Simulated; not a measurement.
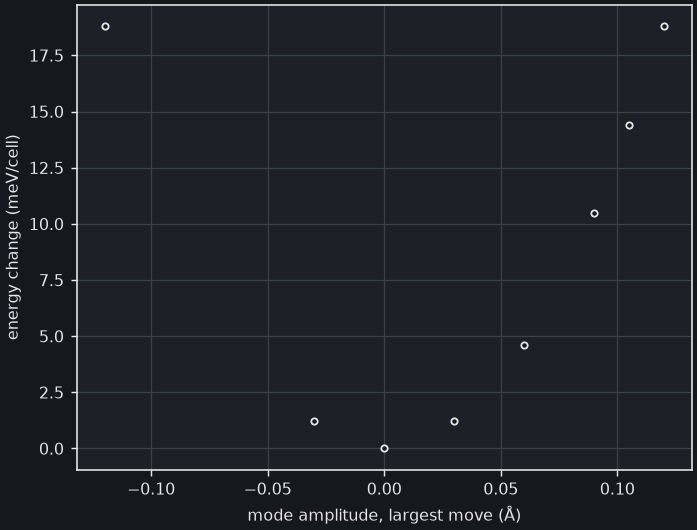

Plotted: energy change against mode amplitude for AlGaAs₂, space group R3m (No. 160).

The given structure:
```xyz
4
Lattice="2.0043 1.1572 6.5443 -2.0043 1.1572 6.5443 0.0000 -2.3143 6.5443" Properties=species:S:1:pos:R:3 pbc="T T T"
Al    0.0000    0.0000   19.6284
Ga    0.0000    0.0000    9.8191
As    0.0000    0.0000    2.4541
As    0.0000    0.0000   12.2724
```

Displacement pattern for amplitude 1 (x, y, z for each atom, in the order of the cell):
```
atom     x      y     z
 Al1  0.00   0.99  0.00
 Ga2  0.00  -0.73  0.00
 As3  0.00  -0.68  0.00
 As4  0.00   1.00  0.00
```

Method: a normal mode of the cell frozen into a crystal at growing amplitude, by plane-wave density functional theory with PAW datasets, free energies less that of the undisturbed cell; scalar-relativistic. Level: PBEsol, no spin polarisation.

- wave cutoff: 420 eV
- k mesh: 12×12×12
- occupations: Gaussian
- smearing width: 0.05 eV
- k shift: (0, 0, 0) (mesh steps)
- start: relaxed

The points at mode amplitude −0.090 Å and −0.060 Å are left out of the plot. What values does the calculation give there?

```csv
"mode amplitude, largest move (Å)",energy change (meV/cell)
-0.090,10.5
-0.060,4.6
```

Timing: 10 of the runs behind this (PBEsol single point; inputs of 4 atoms) took 14 to 29 s of wall time each (median 27 s), on 1 to 2 threads of AMD EPYC 9R45 (Zen 5) or Intel Xeon 6975P-C (Granite Rapids). Launch command of the longest: `dft run input.yaml --threads 2 --pin off --max-ram 5120MiB --backend cpu --events-out ev --progress --plain --runs-dir out`. The hosts were shared, and the program was a development build.
